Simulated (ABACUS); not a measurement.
Electronic-structure run of GaP (part 2 of 2)

The same run, continued: GaP (2 atoms in the cell); Kohn-Sham DFT of a periodic cell, r2SCAN, SG15 ONCV 1.2 PBE, no spin polarisation (ABACUS 3.10.1); cutoff 1278.93 eV, 5×5×5 k-mesh, fermi-dirac of 0.05 eV. The structure derives from an entry of the Crystallography Open Database.

Geometry of the input (Å; fractional positions):
```
0.0000  2.7252  2.7252
2.7252  0.0000  2.7252
2.7252  2.7252  0.0000
Ga 0.0000  0.0000  0.0000
P  0.7500  0.7500  0.7500
```

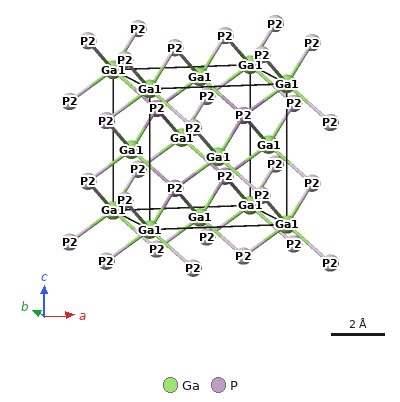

The structure as given in the input (ball-and-stick view of the cell 4 times as large as that of the calculation, set on its symmetry axes, seen slightly off an axis; neighbours outside the cell are drawn fainter; atoms are numbered from 1 in the order of the input).

The program's output, continued:
```
 PW ALGORITHM --------------- ION=   1  ELEC=   1--------------------------------
 Notice: Threshold on eigenvalues was too large.
 hsover_error=0.18 > DRHO=0.120719
 Origin diag ethr = 0.01
 New diag ethr = 0.000670662

 Density error is 0.113971559196
                          Error Threshold = 0.000670662078391
----------------------------------------------------------
     Energy           Rydberg                 eV
----------------------------------------------------------
 E_KohnSham     -143.2483156194      -1948.9933213267
 E_Harris       -143.9439597929      -1958.4580458659
 E_Fermi        0.5797775841         7.8882787161
----------------------------------------------------------

 PW ALGORITHM --------------- ION=   1  ELEC=   2--------------------------------

 Density error is 0.0124003332178
                          Error Threshold = 0.000633175328864
----------------------------------------------------------
     Energy           Rydberg                 eV
----------------------------------------------------------
 E_KohnSham     -143.3517372592      -1950.4004449243
 E_Harris       -141.8622975661      -1930.1355782712
 E_Fermi        0.6101463023         8.3014663248
----------------------------------------------------------

 PW ALGORITHM --------------- ION=   1  ELEC=   3--------------------------------

 Density error is 0.00114549341617
                          Error Threshold = 6.88907400989e-05
----------------------------------------------------------
     Energy           Rydberg                 eV
----------------------------------------------------------
 E_KohnSham     -143.3681550911      -1950.6238209869
 E_Harris       -143.0801736186      -1946.7056320426
 E_Fermi        0.6107309464         8.3094208154
----------------------------------------------------------

 PW ALGORITHM --------------- ION=   1  ELEC=   4--------------------------------

 Density error is 2.6296144051e-05
                          Error Threshold = 6.36385231208e-06
----------------------------------------------------------
     Energy           Rydberg                 eV
----------------------------------------------------------
 E_KohnSham     -143.3686314392      -1950.6303020355
 E_Harris       -143.4322696422      -1951.4961442063
 E_Fermi        0.6143659140         8.3588770867
----------------------------------------------------------

 PW ALGORITHM --------------- ION=   1  ELEC=   5--------------------------------

 Density error is 1.20595414123e-06
                          Error Threshold = 1.46089689172e-07
----------------------------------------------------------
     Energy           Rydberg                 eV
----------------------------------------------------------
 E_KohnSham     -143.3686473846      -1950.6305189828
 E_Harris       -143.3764809160      -1950.7370996461
 E_Fermi        0.6145936109         8.3619750621
----------------------------------------------------------

 PW ALGORITHM --------------- ION=   1  ELEC=   6--------------------------------

 Density error is 6.1661578264e-08
                          Error Threshold = 6.69974522908e-09
----------------------------------------------------------
     Energy           Rydberg                 eV
----------------------------------------------------------
 E_KohnSham     -143.3686477489      -1950.6305239406
 E_Harris       -143.3702506289      -1950.6523322407
 E_Fermi        0.6145274535         8.3610749457
----------------------------------------------------------

 PW ALGORITHM --------------- ION=   1  ELEC=   7--------------------------------

 Density error is 5.06146368178e-09
                          Error Threshold = 3.42564323689e-10
----------------------------------------------------------
     Energy           Rydberg                 eV
----------------------------------------------------------
 E_KohnSham     -143.3686477645      -1950.6305241522
 E_KS(sigma->0) -143.3686477644      -1950.6305241514
 E_Harris       -143.3680214159      -1950.6220022419
 E_band         -3.8246609036        -52.0371812063
 E_one_elec     -77.3968356223       -1053.0379716325
 E_Hartree      50.7513168663        690.5070903853
 E_xc           -20.2455051816       -275.4542293578
 E_Ewald        -96.4776238268       -1312.6454135455
 E_entropy(-TS) -0.0000000001        -0.0000000018
 E_descf        0.0000000000         0.0000000000
 E_exx          0.0000000000         0.0000000000
 E_Fermi        0.6144950054         8.3606334665
----------------------------------------------------------

 charge density convergence is achieved
 final etot is -1950.6305242 eV
 EFERMI = 8.3606334665 eV
The vacuum level is 9.8416932214 eV

 STATE ENERGY(eV) AND OCCUPATIONS    NSPIN == 1
 1/10 kpoint (Cartesian) = 0.0000 0.0000 0.0000 (1063 pws)
       1       -6.93098      0.0160000
       2       -6.93098      0.0160000
       3       -6.93098      0.0160000
       4       -6.80939      0.0160000
       5       -6.80939      0.0160000
       6       -5.68069      0.0160000
       7        7.47119      0.0160000
       8        7.47119      0.0160000
       9        7.47119      0.0160000
      10        9.47553    3.31298e-12
      11        11.5671    2.25418e-30
      12        11.5671    2.25418e-30
      13        11.5671    2.25418e-30
      14        16.7502    2.15262e-75
      15        17.8740    3.72958e-85
      16        17.8740    3.72958e-85
      17        20.7140        0.00000
      18        20.7140        0.00000
      19        20.7140        0.00000

 2/10 kpoint (Cartesian) = 0.036694 0.036694 0.036694 (1037 pws)
       1       -6.98898       0.128000
       2       -6.91797       0.128000
       3       -6.91797       0.128000
       4       -6.80875       0.128000
       5       -6.80875       0.128000
       6       -5.12601       0.128000
       7        4.33333       0.128000
       8        6.94479       0.128000
       9        6.94479       0.128000
      10        9.97214    1.28771e-15
      11        12.3131    5.97362e-36
      12        12.3131    5.97362e-36
      13        13.3852    2.91075e-45
      14        16.9635    2.42059e-76
      15        16.9635    2.42059e-76
      16        18.1354    1.60133e-86
      17        20.2431        0.00000
      18        23.5991        0.00000
      19        23.5991        0.00000

 3/10 kpoint (Cartesian) = 0.073388 0.073388 0.073388 (1037 pws)
       1       -7.05429       0.128000
       2       -6.90239       0.128000
       3       -6.90239       0.128000
       4       -6.80235       0.128000
       5       -6.80235       0.128000
       6       -3.83191       0.128000
       7        1.11853       0.128000
       8        6.35056       0.128000
       9        6.35056       0.128000
      10        9.39637    1.29107e-10
      11        12.5564    4.60460e-38
      12        12.5564    4.60460e-38
      13        16.1785    1.59238e-69
      14        18.1119    2.56297e-86
      15        18.6588        0.00000
      16        18.6588        0.00000
      17        22.8538        0.00000
      18        23.4750        0.00000
      19        23.4750        0.00000

 4/10 kpoint (Cartesian) = 0.0000 0.0000 0.073388 (1038 pws)
       1       -7.01183      0.0960000
       2       -6.90432      0.0960000
       3       -6.90432      0.0960000
       4       -6.82272      0.0960000
       5       -6.80036      0.0960000
       6       -4.94685      0.0960000
       7        4.50487      0.0960000
       8        6.10730      0.0960000
       9        6.10730      0.0960000
      10        10.1924    1.17858e-17
      11        11.6881    1.20375e-30
      12        13.7396    1.82340e-48
      13        13.7396    1.82340e-48
      14        15.4953    1.02587e-63
      15        18.5258        0.00000
      16        19.5777        0.00000
      17        22.1872        0.00000
      18        22.1872        0.00000
      19        22.4130        0.00000

 5/10 kpoint (Cartesian) = 0.036694 0.036694 0.11008 (1028 pws)
       1       -7.05856       0.384000
       2       -6.89058       0.384000
       3       -6.88479       0.384000
       4       -6.82573       0.384000
       5       -6.79480       0.384000
       6       -3.85796       0.384000
       7        1.95395       0.384000
       8        4.96880       0.384000
       9        5.54198       0.384000
      10        10.3617    1.59567e-18
      11        12.2713    4.13421e-35
      12        13.8434    9.14549e-49
      13        14.4636    3.75798e-54
      14        18.3303    9.74518e-88
      15        19.7047        0.00000
      16        20.2008        0.00000
      17        22.6368        0.00000
      18        23.3527        0.00000
      19        25.0854        0.00000

 6/10 kpoint (Cartesian) = 0.22016 -0.073388 -0.073388 (1032 pws)
       1       -7.06834       0.384000
       2       -6.89196       0.384000
       3       -6.88397       0.384000
       4       -6.81182       0.384000
       5       -6.80259       0.384000
       6       -3.15842       0.384000
       7       0.775535       0.384000
       8        4.15447       0.384000
       9        5.79561       0.384000
      10        10.5381    4.69083e-20
      11        12.8838    1.97773e-40
      12        13.8612    6.40909e-49
      13        15.9096    1.03521e-66
      14        17.7989    4.02153e-83
      15        18.1592    2.98376e-86
      16        20.6593        0.00000
      17        22.6939        0.00000
      18        24.3012        0.00000
      19        25.0925        0.00000

[... levels at 4 further k points ...]

------------------------------------------------------------------------------------------
 TOTAL-FORCE (eV/Angstrom)
------------------------------------------------------------------------------------------
                       Ga1         0.0000000000         0.0000000000         0.0000000000
                        P1         0.0000000000         0.0000000000         0.0000000000
------------------------------------------------------------------------------------------

----------------------------------------------------------------
 TOTAL-STRESS (KBAR)
----------------------------------------------------------------
       -17.9657887572        -0.0000000000         0.0000000000
        -0.0000000000       -17.9657887572        -0.0000000000
        -0.0000000000         0.0000000000       -17.9657887572
----------------------------------------------------------------
 TOTAL-PRESSURE: -17.965789 KBAR

 --------------------------------------------
 !FINAL_ETOT_IS -1950.6305241522379674 eV
 --------------------------------------------
```

Standard output:
```
ABACUS v3.10.1

               Atomic-orbital Based Ab-initio Computation at UStc

 dft_functional readin is: MGGA_X_R2SCAN+MGGA_C_R2SCAN
 dft_functional in pseudopot file is: PBE
 Please make sure this is what you need
 dft_functional readin is: MGGA_X_R2SCAN+MGGA_C_R2SCAN
 dft_functional in pseudopot file is: PBE
 Please make sure this is what you need

%%%%%%%%%%%%%%%%%%%%%%%%%%%%%%%%%%%%%%%%%%%%%%%%%%%%%%%%%%%%%%%%%%%%%%%%%%%%%%%%%%%%%%%%%%%%%%%%%%%%%%%%%
 Warning: the number of valence electrons in pseudopotential > 3 for Ga: [Ar] 3d10 4s2 4p1
 Pseudopotentials with additional electrons can yield (more) accurate outcomes, but may be less efficient.
 If you're confident that your chosen pseudopotential is appropriate, you can safely ignore this warning.
%%%%%%%%%%%%%%%%%%%%%%%%%%%%%%%%%%%%%%%%%%%%%%%%%%%%%%%%%%%%%%%%%%%%%%%%%%%%%%%%%%%%%%%%%%%%%%%%%%%%%%%%%

 UNIFORM GRID DIM        : 45 * 45 * 45
 UNIFORM GRID DIM(BIG)   : 45 * 45 * 45
func,idMGGA_X_R2SCAN 497
func,idMGGA_C_R2SCAN 498
 ---------------------------------------------------------
 Self-consistent calculations for electrons
 ---------------------------------------------------------
 SPIN    KPOINTS         PROCESSORS  THREADS
 1       10              4           4
 ---------------------------------------------------------
 Use plane wave basis
 ---------------------------------------------------------
 ELEMENT NATOM       XC
 Ga      1
 P       1
 ---------------------------------------------------------
 Initial plane wave basis and FFT box
 ---------------------------------------------------------
 -------------------------------------------
 SELF-CONSISTENT :
 -------------------------------------------
 START CHARGE      : atomic
 ITER       ETOT/eV          EDIFF/eV         DRHO         DKIN
 DA1     -1.94899332e+03   0.00000000e+00   1.1397e-01   9.6962e-01
 DA2     -1.95040044e+03  -1.40712360e+00   1.2400e-02   5.1626e-01
 DA3     -1.95062382e+03  -2.23376063e-01   1.1455e-03   4.9594e-02
 DA4     -1.95063030e+03  -6.48104855e-03   2.6296e-05   1.5689e-02
 DA5     -1.95063052e+03  -2.16947368e-04   1.2060e-06   1.7067e-03
 DA6     -1.95063052e+03  -4.95774690e-06   6.1662e-08   1.1149e-04
 DA7     -1.95063052e+03  -2.11652909e-07   5.0615e-09   1.5307e-04
----------------------------------------------------------------
 TOTAL-STRESS (KBAR)
----------------------------------------------------------------
       -17.9657887572        -0.0000000000         0.0000000000
        -0.0000000000       -17.9657887572        -0.0000000000
        -0.0000000000         0.0000000000       -17.9657887572
----------------------------------------------------------------
 TOTAL-PRESSURE: -17.965789 KBAR
```

Key numbers:

```csv
quantity,value
outcome,converged
space group (tolerance 0.01 Å),F-43m (216)
electrons treated,18
free energy,−1950.6305 eV
Fermi energy of the self-consistent step,8.361 eV
gap on the k-point mesh,1.82 eV
pressure,−1.80 GPa
largest force (length of the vector),under 0.001 eV/Å
hardware,"4 threads of Intel Xeon (Granite Rapids), 12 GiB of memory available, shared host"
```
